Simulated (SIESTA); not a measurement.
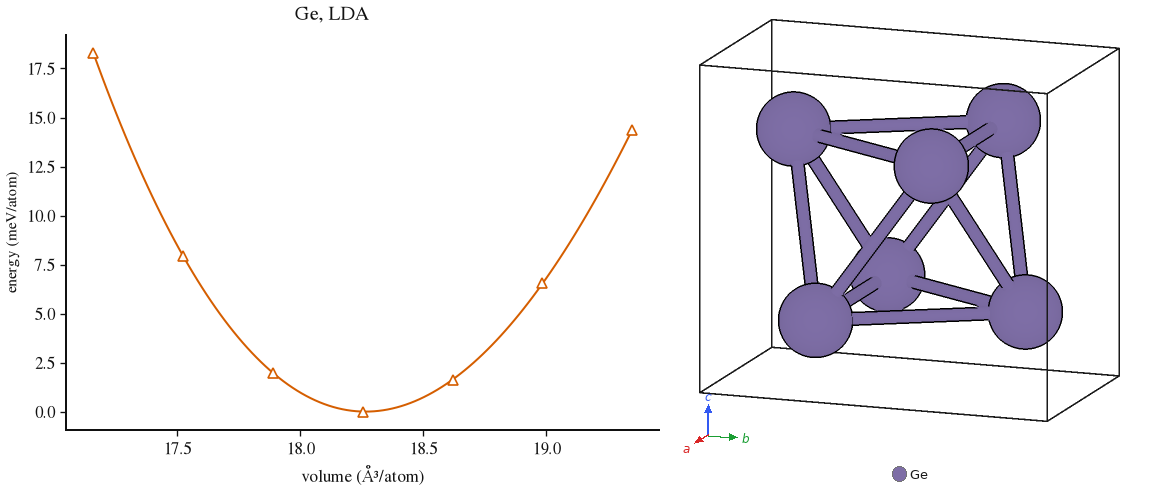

Plotted: energy against volume for Ge, space group Cmcm (No. 63). The conventional cell is drawn beside the plot.

The given structure:
```yaml
crystal:
  lattice:
    - [1.48805, -2.59469, 0.00000]
    - [1.48805, 2.59469, 0.00000]
    - [0.00000, 0.00000, 4.72760]
  atoms:
    - { symbol: Ge, position: [0.33345, 0.66655, 0.25000] }
    - { symbol: Ge, position: [0.66655, 0.33345, 0.75000] }
```

Computed with SIESTA 5.4.2: DFT in numerical atomic orbitals with pseudopotentials, no spin polarisation; energies at scaled volumes of the given cell, shape and fractions fixed, counted from the fit's minimum, third-order Birch-Murnaghan fit. Level: LDA.

- k mesh: 10×10×6
- occupations: Fermi–Dirac
- smearing width: 0.05 eV
- potentials: PseudoDojo 0.4 standard, converted to PSML, two zetas on semicore shells
- program settings: basis DZP, mesh cutoff 800 Ry

This calculation gives: equilibrium volume 18.27 Å³/atom and bulk modulus 78.8 GPa.

Now the level changes from LDA to PBEsol. How do these quantities change?

The equilibrium volume rises from 18.27 to 18.66 Å³/atom (+2.1 %) and the bulk modulus falls from 78.8 to 77.1 GPa (−2.2 %).

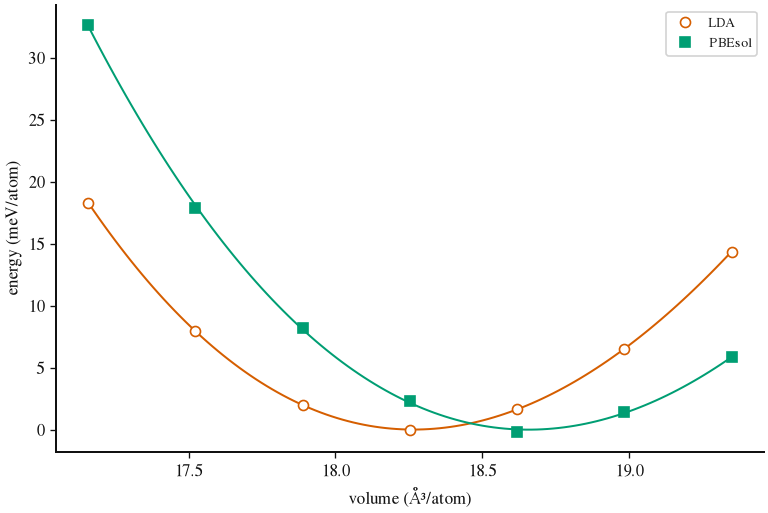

The two results together.

For both, limits of the calculation: mulliken charges mean little with such far-reaching orbitals; the atomic fractions, and in a volume scan the shape, are frozen while scaling, which makes layered, chain and framework solids too stiff.

V0 and the bulk modulus come from third-order Birch–Murnaghan fits.

Wall time of the runs with 2 atoms in the input: PBEsol single point (7 runs), 70 to 79 s each; LDA single point (7 runs), 1.7 to 2.1 min each; PBEsol equation of state, 8.6 min; LDA equation of state, 13 min. They ran on one thread of Arm Neoverse V1 or Intel Xeon Platinum 8259CL (Skylake/Cascade Lake). The times give a sense of scale, and aren't a controlled comparison. The hosts were shared with other jobs.
